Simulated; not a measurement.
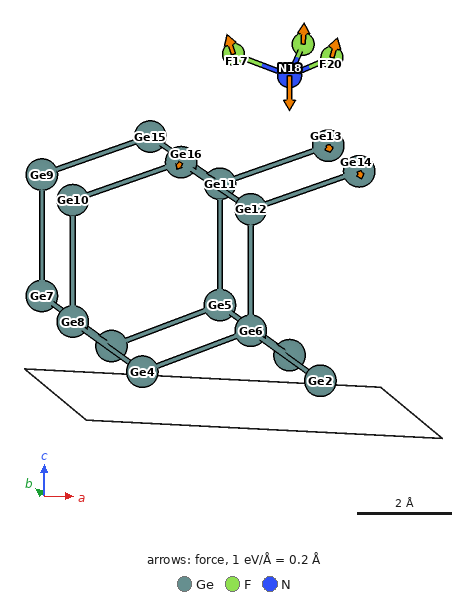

Starting geometry of a slab of composition Ge16NF3 (cut from the Fd-3m phase) with the computed forces as orange arrows. A ball-and-stick model of the cell of the calculation, outlined in the plane, without the vacuum (origin shifted), seen from a free direction.

Case: 1 NF3 a cell, donor, over a hollow Ge-Ge site. The slab is the (1 1 1) face of Ge with NF3 on it. 8 atoms are held fixed.

These are results of DFT PBE, scalar-relativistic, plane waves, PAW, not measurements. Set-up: plane-wave cutoff 420 eV; k-point mesh 3 × 3 × 1; occupations gaussian; smearing width 0.1 eV; no spin polarisation; dipole correction; atoms relaxed in a fixed cell; force threshold 0.04 eV/Å; at most 100 steps.

**Is this structure relaxed? If not, where do the atoms go?**

It isn't relaxed: the largest force vector, on the N atom, is 3.90 eV/Å. The final displacements have little in common with the starting forces (cosine between the two patterns 0.27). After 11 geometry steps the energy has fallen by 1.430 eV per cell of the calculation. The largest force component left free by the constraints goes from 3.9 to 0.0038 eV/Å. The largest moves, 1.85 Å, are those of F atoms. By element the largest moves are F 1.85 Å, N 1.73 Å, Ge 0.01 Å. The lattice vectors keep their values. Some distances before and after: F–N 1.351 → 1.399 Å, Ge–Ge 2.623 → 2.629 Å. Among the angles between lasting bonds that change: F–N–F 106.7° → 101.8°. The run took 4 min on 4 threads of Arm Neoverse V1 (shared host), peak memory 2.7 GiB.

Limits of the set-up: the periodic images lie only 8.1 Å apart, so the values are limited by the cell's size.
